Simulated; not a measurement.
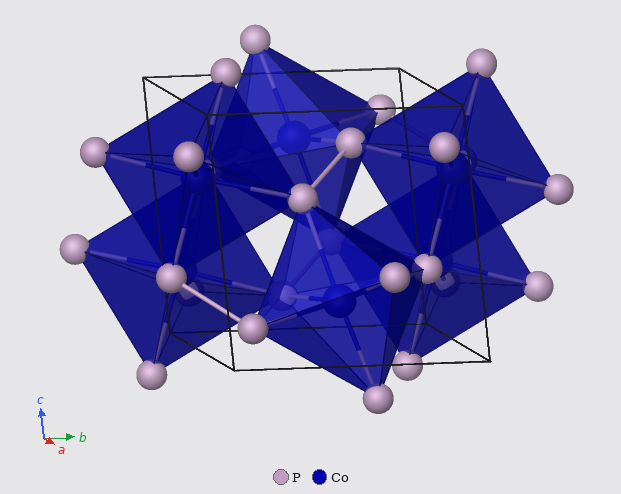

Drawn in the polyhedral manner and seen slightly off an axis. The wireframe shows the conventional unit cell. Some neighbours outside the box are added.

The formula is CoP₂. The atoms follow space group P2_1/c (No. 14); the Bravais lattice is primitive monoclinic. Cell content: 4 Co, 8 P, that is 4 formula units. The polyhedra are CoP6 octahedra; they share corners and edges. Each P has three Co and one P. The Co atoms are each bonded to six P in a distorted octahedral arrangement. Not all metal-metal contacts are counted. The bonds build a three-dimensional framework.

The model is a structure as deposited in the Crystallography Open Database, scaled to 96.6 % of the listed volume; its atoms and cell weren't optimised. The program was used for an electronic-structure calculation on it.

At this level of theory the cell isn't at rest (compressed, at 4 GPa), so its distances can differ from those at equilibrium, the more so the softer the solid.

Cost: the run behind this (12 atoms in its input) took 3.3 min of wall time on one thread of Intel Xeon Platinum 8488C (Sapphire Rapids), with a peak memory of 1.1 GiB. The host was shared with other jobs. The program was a development build.
